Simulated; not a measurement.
**Geometry relaxation, with input and output: NiSi8 (part 1 of 4)**

NiSi8 (slab, 9 atoms in the cell), computed with DFT LDA, scalar-relativistic, plane waves, PAW, PAW set soft_1, spin-polarised.

The structure derives from a Materials Project entry. The input holds or restrains some coordinates. Figures and captions count atoms from 1; the log counts them from 0 in places.

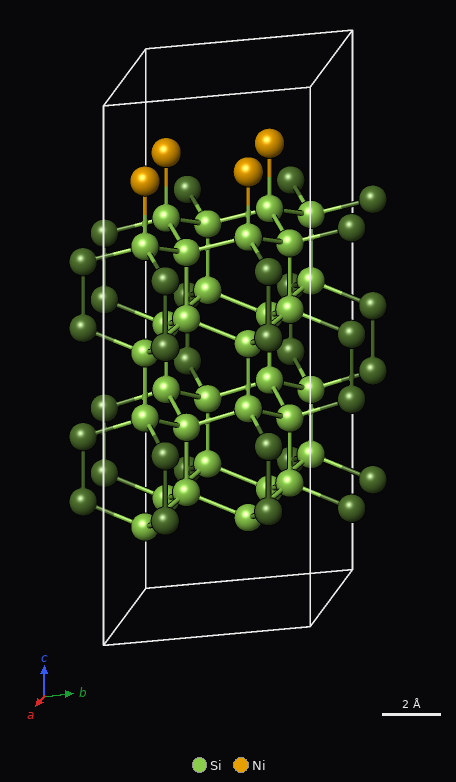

Fig. 1: The structure as given in the input (ball-and-stick view of the 2 × 2 repeat of the cell, with the vacuum cut short, seen slightly off an axis; neighbours outside the cell are drawn fainter). An atom can appear more than once, as a periodic image. Near neighbours in the periodic cell (some may lie outside the picture): Si has 3 Si at 2.33 Å; Si has 4 Si at 2.29 to 2.40 Å; Si has 1 Ni at 2.36 Å and 3 Si at 2.29 Å; Ni has 1 Si at 2.36 Å.

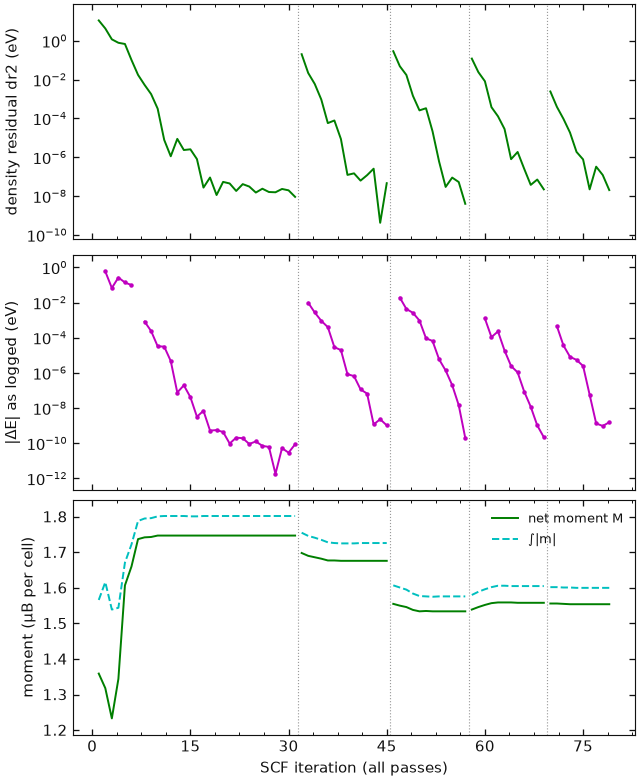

Fig. 2: Convergence of the self-consistent field: density residual dr2, size of the energy change and magnetic moment against the SCF iteration. The dotted lines part the SCF passes of the relaxation: geometry steps, rejected trials and re-solves on a re-selected basis. The 5 passes take 10 to 31 iterations each, 79 in all. The net moment goes from 1.4 to 1.6 μB per cell.

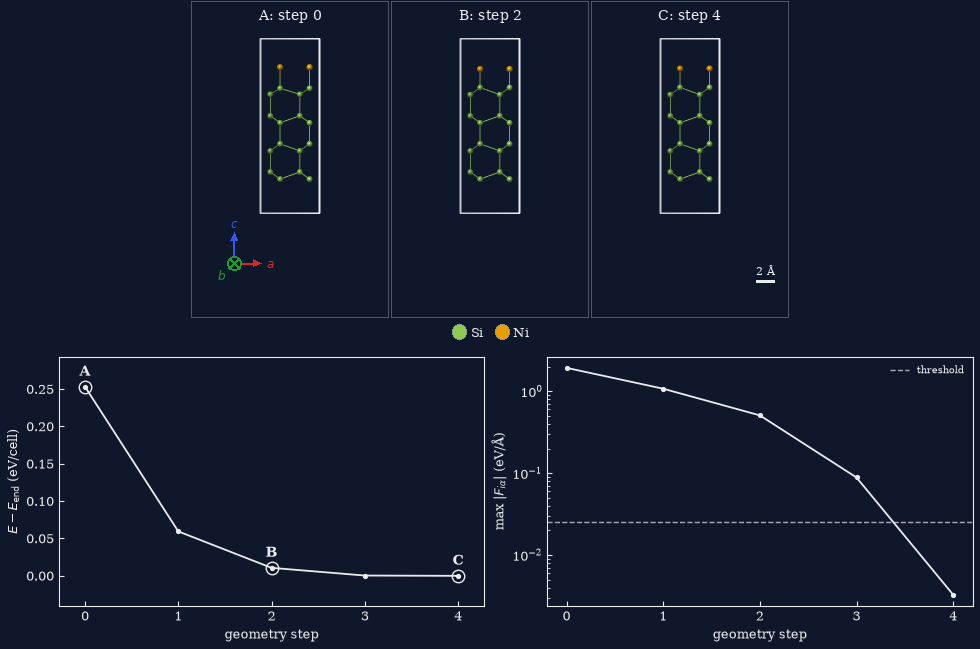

Fig. 3: Frames of the restrained relaxation (ball-and-stick view of the 2 × 1 repeat of the cell, with the vacuum cut short, along the b axis) above the curves, on which the letters mark them (the first geometry is step 0 here and step 1 in the log).

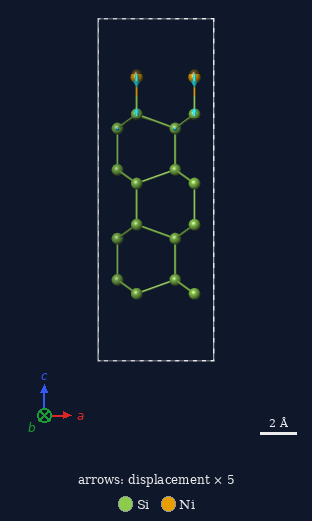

Fig. 4: Start (faint) and end (solid) with the displacements as teal arrows, magnified 5 times (ball-and-stick view of the 2 × 1 repeat of the cell, with the vacuum cut short, along the b axis). The largest move is that of Ni9, 0.15 Å. Largest moves by element: Ni 0.15 Å, Si 0.10 Å. The cell doesn't change. Among the contacts that change: Si8–Ni9 2.360 → 2.113 Å, Si7–Si8 2.295 → 2.339 Å, Si6–Si7 2.400 → 2.359 Å. Among the angles that change: Si7–Si8–Ni9 107.0° → 110.2°, Si6–Si7–Si8 107.0° → 110.2°, Si8–Si7–Si8 111.9° → 108.7°. The energy falls by 0.253 eV per cell of the calculation in 4 geometry steps. The largest force component left free by the constraints goes from 1.9 to 0.0033 eV/Å. (Atoms are counted from 1 in the order of the input.)

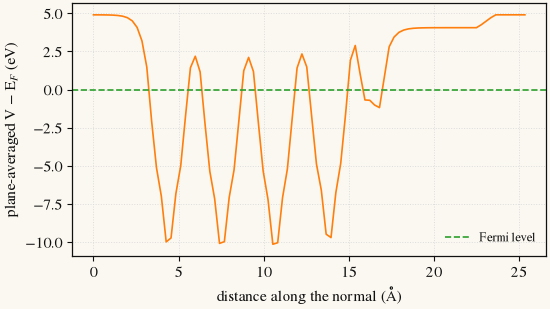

Fig. 5: Plane average of the electrostatic potential energy of an electron across the cell, from the Fermi level. The vacuum level lies 4.05 eV above the Fermi level on the upper side and 4.90 eV on the lower.

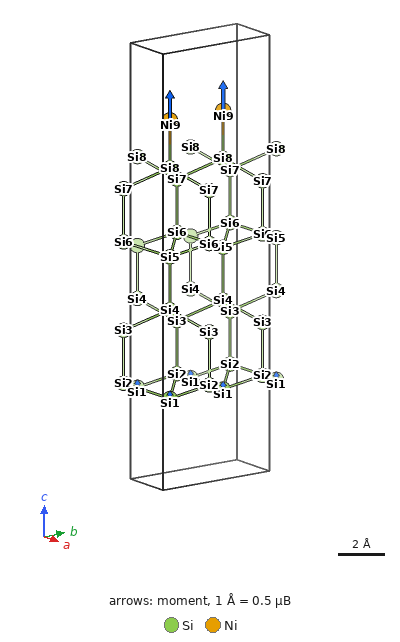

Fig. 6: Magnetic moments of the sites as blue arrows (ball-and-stick view of the 1 × 2 repeat of the cell, with the vacuum cut short, seen slightly off an axis; neighbours outside the cell are drawn fainter; atoms are numbered from 1 in the order of the input); small moments hardly show. The run is collinear, so the axis drawn is arbitrary. Site moments: Ni9 (0.68 μB); Si1 (0.19 μB). They are counted near the atoms and needn't add up to the moment of the cell.

The input and output of the run follow.

### Input
```yaml
crystal:
  lattice:
    - [3.8016851345, 0.0, 0.0]
    - [-1.9008425673, 3.2923559037, 0.0]
    - [0.0, 0.0, 25.6354948334]
  atoms:
    - { symbol: Si, position: [0.6666666667, 0.3333333333, 0.1560336567] }
    - { symbol: Si, position: [0.3333333333, 0.6666666667, 0.186960651] }
    - { symbol: Si, position: [0.3333333333, 0.6666666667, 0.2786896445] }
    - { symbol: Si, position: [0.6666666667, 0.3333333333, 0.3096166388] }
    - { symbol: Si, position: [0.6666666667, 0.3333333333, 0.4011952077] }
    - { symbol: Si, position: [0.3333333333, 0.6666666667, 0.4316455898] }
    - { symbol: Si, position: [0.3333333333, 0.6666666667, 0.525281451] }
    - { symbol: Si, position: [0.6666666667, 0.3333333333, 0.551403237] }
    - { symbol: Ni, position: [0.6666666667, 0.3333333333, 0.6434630945], spin: 2.0 }
basis:
  ecutwfc: 420
kpoints:
  mp_grid: { grid: [9, 9, 1] }
hamiltonian:
  xc: lda
  pseudopotentials: { kind: paw, paw: { folder: soft_1 } }
scf:
  occupations: { method: gaussian, width: 0.05 }
output:
  forces: true
  eigenvalues: true
  populations: true
magnetization:
  spin_polarized: true
relax:
  adjacent_minimum: "off"
  f_tol: 0.025
  max_steps: 30
  constraints: [{ sites: [0, 1, 2, 3, 4, 5] }, { sites: [8], fix: xy }]
efield:
  axis: 3
  dipole_correction: true
  ramp_width: 0.04
```

Launch command:
```bash
dft run input.yaml --threads 2 --pin off --max-ram 6144MiB --backend cpu --events-out ev --progress --plain --runs-dir out
```

### Output
```
Warning: [file] the record states the generating functional pbe (its physics header spells it `PBE`), which answers neither for hamiltonian.xc's functional nor for the lda family's — results may be inconsistent (PPs are generated against a specific XC)
Warning: [file] the record states the generating functional pbe (its physics header spells it `PBE`), which answers neither for hamiltonian.xc's functional nor for the lda family's — results may be inconsistent (PPs are generated against a specific XC)
Engine: dft, x86_64-unknown-linux-gnu
Pseudopotentials: kind: paw
Pseudopotential: Si, paw, valence charge 4, recommended cutoff 420 eV (normal), [file]
Pseudopotential: Ni, paw, valence charge 18, recommended cutoff 420 eV (normal), [file]
Functional definition: SPW92
  exchange = slater_x
  correlation = pw_c
Crystal: 9 atoms, lattice volume = 320.867 Å³
Basis set: ecut = 420 eV, 6277 PW (Γ)
Bands: 35, of which v1, the nominal top of the filled ones, is band 25 counted from 1 (24 counted from 0)
Symmetry: 6 space group operations
k-points: 12 of 81 (time reversal used)
Non-local potential: Si, projectors of the file, l = 0: 2, l = 1: 2, l = 2: 1
Non-local potential: Ni, projectors of the file, l = 0: 3, l = 1: 2, l = 2: 3, l = 3: 1
PAW form: soft (Blöchl's): semilocal exchange-correlation on the pseudo side does not see the compensation charge
PAW frozen core: Si, regenerated for the run's functional, and the local potential with it (the file was generated under x = pbe(κ = 0.804, μ = 0.2195149727645171), c = pbe(β = 0.06672455060314922))
PAW frozen core: Ni, regenerated for the run's functional, and the local potential with it (the file was generated under x = pbe(κ = 0.804, μ = 0.2195149727645171), c = pbe(β = 0.06672455060314922))
PAW one-centre angular grid: Si, 110 points (default); XC on 64 Gauss nodes
PAW one-centre angular grid: Ni, 590 points (default); XC on 64 Gauss nodes
Initial density: superposition of atomic densities (neutral atoms: chi_scale 0, normalization atom)
Starting moments: Σ|m| = 2 μB on 1 of 9 sites
Initial wavefunctions: pseudopotential atomic-orbital guess
Functional: x = slater, c = lda
```

Run time: the LDA relaxation behind this (9 atoms in its input) needed 3.6 min on 2 threads of AMD EPYC (Zen 3), with a peak memory of 0.65 GiB. The host was shared, so the time is rough. The program was a development build.
